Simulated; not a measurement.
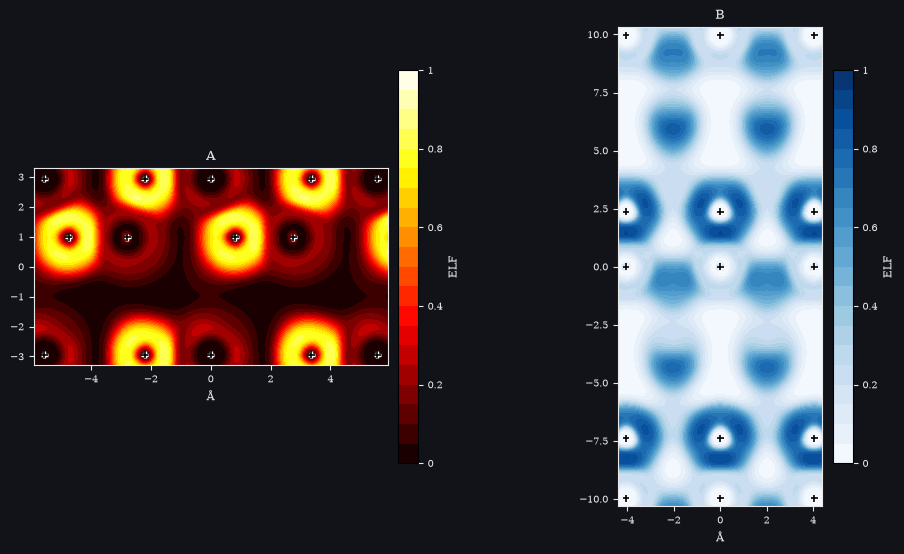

The electron localisation function of 2 systems, each on a plane through atoms (crosses mark nuclei in the plane).

These are results of DFT PBE, scalar-relativistic, plane waves, PAW, not measurements.

System 1: InGaN2, the (110) plane of the conventional cell. Space group P3m1; a structure from a database of computed crystals, not necessarily the ambient phase; PAW files of the earlier set (soft_1).

```cif
data_structure
_symmetry_space_group_name_H-M 'P 1'
_symmetry_Int_Tables_number 1
_cell_length_a 3.3964
_cell_length_b 3.3964
_cell_length_c 5.5611
_cell_angle_alpha 90.000
_cell_angle_beta 90.000
_cell_angle_gamma 120.000
_cell_volume 55.56
loop_
_atom_site_label
_atom_site_type_symbol
_atom_site_fract_x
_atom_site_fract_y
_atom_site_fract_z
_atom_site_occupancy
In1 In 0.00000 0.00000 0.99776 1
Ga1 Ga 0.66667 0.33333 0.49552 1
N1 N 0.66667 0.33333 0.14556 1
N2 N 0.00000 0.00000 0.60276 1
```

System 2: InGaP2, the (100) plane of the conventional cell. Space group R3m; a structure from a database of computed crystals, not necessarily the ambient phase; PAW files of the earlier set (soft_1).

```yaml
crystal:
  lattice:
    - [4.05357, 0.00000, 0.00000]
    - [-2.02678, 3.51049, 0.00000]
    - [0.00000, 0.00000, 19.93736]
  atoms:
    - { symbol: In, position: [0.33333, 0.66667, 0.16719] }
    - { symbol: In, position: [0.00000, 0.00000, 0.50053] }
    - { symbol: In, position: [0.66667, 0.33333, 0.83386] }
    - { symbol: Ga, position: [0.00000, 0.00000, 0.00022] }
    - { symbol: Ga, position: [0.66667, 0.33333, 0.33355] }
    - { symbol: Ga, position: [0.33333, 0.66667, 0.66689] }
    - { symbol: P, position: [0.00000, 0.00000, 0.11949] }
    - { symbol: P, position: [0.66667, 0.33333, 0.45282] }
    - { symbol: P, position: [0.33333, 0.66667, 0.78616] }
    - { symbol: P, position: [0.33333, 0.66667, 0.29643] }
    - { symbol: P, position: [0.00000, 0.00000, 0.62976] }
    - { symbol: P, position: [0.66667, 0.33333, 0.96309] }
```

Match each panel to its system.

Panel A is system 1, InGaN2: the plane holds In, Ga and N. Ga–N (1.95 Å): the ELF peaks at about 0.85 in the valence shell of N, 0.6 Å from its nucleus, and is about 0.50 at the midpoint. Panel B is system 2, InGaP2: the plane holds In, Ga and P. Ga–P (2.38 Å): the ELF peaks at about 0.90 between the atoms: localised, covalent bonding.

Time and hardware: of two timed runs behind this (PBE single point; inputs of 4 atoms), the shorter took 46 s of wall time and the longer 1.7 min, on one thread of Arm Neoverse N1. Launch command: `dft run input.yaml --threads 1 --pin off --max-ram 2048MiB --backend cpu --events-out ev --progress --plain --runs-dir out`. The hosts were shared with other jobs. The program was a development build.
